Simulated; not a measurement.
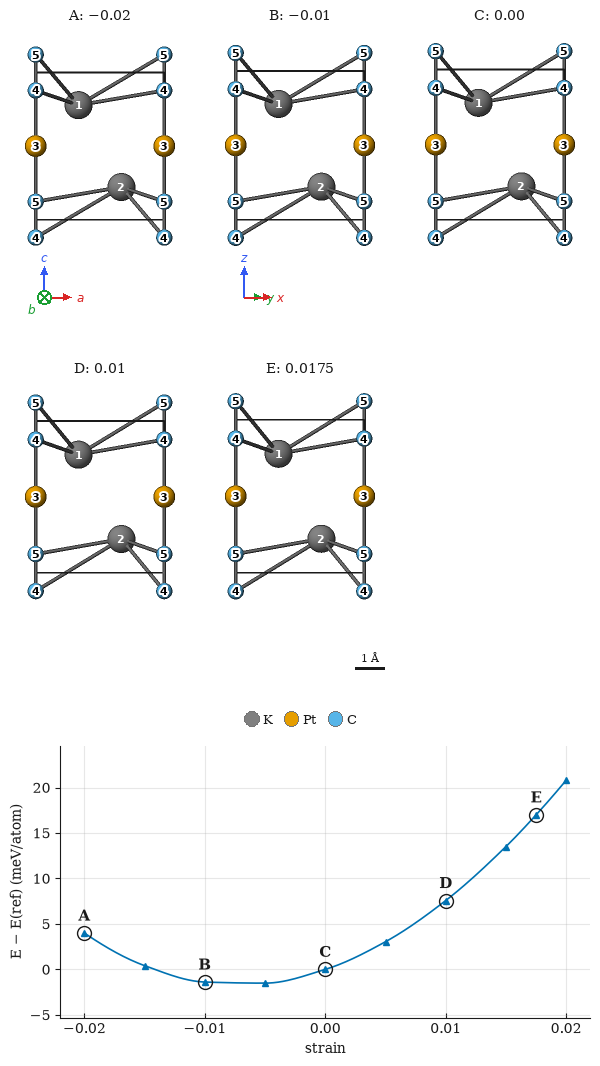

Energy scan for a crystal of K₂PtC₂ (P-3m1), in which the cell is strained along z alone, with the atoms kept at their fractional coordinates. x, y and z are the Cartesian axes of the input. The lettered frames are marked on the plot. A ball-and-stick model of the cell of the calculation, repeated 1 × 2 × 1 with one cell outlined, seen along the b axis.

Level of theory: DFT LDA, scalar-relativistic, plane waves, PAW. (plane-wave cutoff 420 eV; k-point mesh 6 × 6 × 6; occupations gaussian; smearing width 0.05 eV; no spin polarisation). Energies (free energies at the smearing named) are counted from the cell as listed in its source, which wasn't relaxed.

Q: Read off the main features of the energy profile.

A: Of the computed points the lowest is at the strain −0.005, −1.5 meV/atom. The unrelaxed reference is under a pressure of −2.4 GPa, which tilts the curve. The distortion keeps the space group P-3m1. At the strain −0.02 the cell of the drawing goes c 5.195 → 5.091 Å.

Timing: 10 of the runs behind this (LDA single point; inputs of 5 atoms) took 4.7 to 5.3 s of wall time each (median 4.8 s), on one thread (processor not recorded). The program was a development build.
